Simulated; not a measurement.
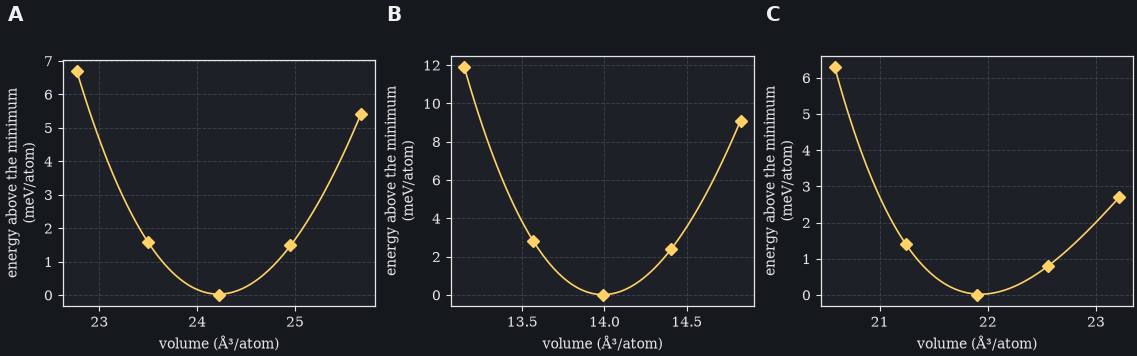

Each panel shows the energy above the minimum against volume for one of these solids: AlTlF₄, P4/mmm (No. 123); BiBrO, P4/nmm (No. 129); GeS₂, I-42d (No. 122).

Calculation: third-order Birch-Murnaghan fit to density functional energies at scaled volumes of the given relaxed cell, shape and atoms relaxed at each volume (as far as symmetry leaves them free); energies count from the fitted minimum; plane waves with PAW datasets, Γ-centred k mesh. Level: r2SCAN, no spin polarisation.

Which panel belongs to which solid?

A is GeS₂ (energy above the minimum from 0.0 meV/atom to 6.7 meV/atom, V0 24.22 Å³/atom, B0 22 GPa); B is AlTlF₄ (energy above the minimum from 0.0 meV/atom to 11.9 meV/atom, V0 13.99 Å³/atom, B0 65.8 GPa); C is BiBrO (energy above the minimum from 0.0 meV/atom to 6.3 meV/atom, V0 21.93 Å³/atom, B0 16.9 GPa).

For BiBrO, limits of the calculation: pressure derivative unusual.

Time and hardware: 15 of the runs behind this (inputs of 6 atoms) took 25 s to 2.4 min of wall time each (median 91 s), on one thread of Intel Xeon Platinum 8488C (Sapphire Rapids), where recorded. Some hosts were shared with other jobs. The program was a development build.
